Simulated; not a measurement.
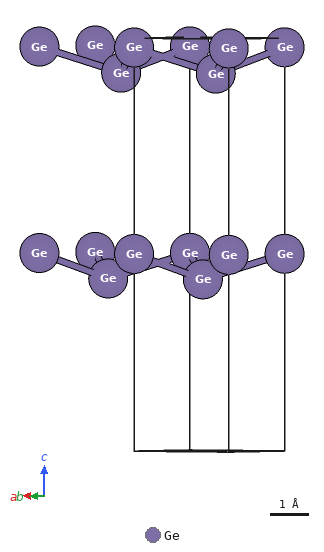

This is a symmetric starting cell of Ge. The picture is a ball-and-stick view of the cell of the calculation, repeated 2 × 1 × 1 with one cell outlined, seen from a free direction.

Computed with an electronic-structure code, DFT PBE, scalar-relativistic, plane waves, PAW. (plane-wave cutoff 420 eV; k-point mesh 12 × 12 × 4; occupations gaussian; smearing width 0.1 eV; no spin polarisation)

Now this is done to it. The cell is strained by −5.1 % along c and −2.1 % across it (volume −9.0 %) and atoms are displaced by 0.06 Å relative to the cell: Ge1 0.06 Å along −c. No relaxation follows. The starting cell wasn't computed here and needn't be at equilibrium, so the pressure needn't be due to the change alone.

The input:
```yaml
crystal:
  lattice:
    - [3.9656700742, 0.0, 0.0]
    - [-1.9828350371, 3.4343710272, 0.0]
    - [0.0, 0.0, 10.4335771597]
  atoms:
    - { symbol: Ge, position: [0.0, 0.0, 0.9719941595] }
    - { symbol: Ge, position: [0.0, 0.0, 0.4719941595] }
    - { symbol: Ge, position: [0.33333333, 0.66666667, 0.9203058405] }
    - { symbol: Ge, position: [0.66666667, 0.33333333, 0.4203058405] }
basis:
  ecutwfc: 420
kpoints:
  mp_grid: { grid: [12, 12, 4] }
hamiltonian:
  xc: pbe
scf:
  occupations: { method: gaussian, width: 0.1 }
output:
  forces: true
  stress: true
  eigenvalues: true
```

Question: What does the calculation give for the changed structure?

Answer: The pressure is 2.7 GPa (not all of it need come from the change, since the unchanged cell can be under pressure at this level too). The principal stresses (compression positive) are 0.4 GPa along c and 3.9 GPa across it. The largest forces, 0.55 eV/Å, act on Ge1, Ge2, Ge3 and Ge4; on Ge3 it points along −c. The forces point straight back along the displacements (cosine −1.00). Near-neighbour distances before and after: Ge–Ge 2.438 → 2.352 Å. The space group stays P6_3mc (No. 186).

The changed structure in the same view:

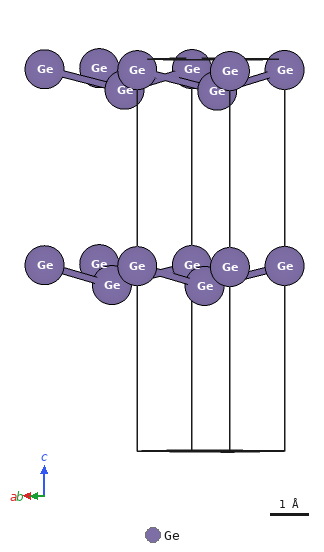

Time and hardware: the PBE single point behind this (4 atoms in its input) took 23 s of wall time on one thread (processor not recorded). The program was a development build.
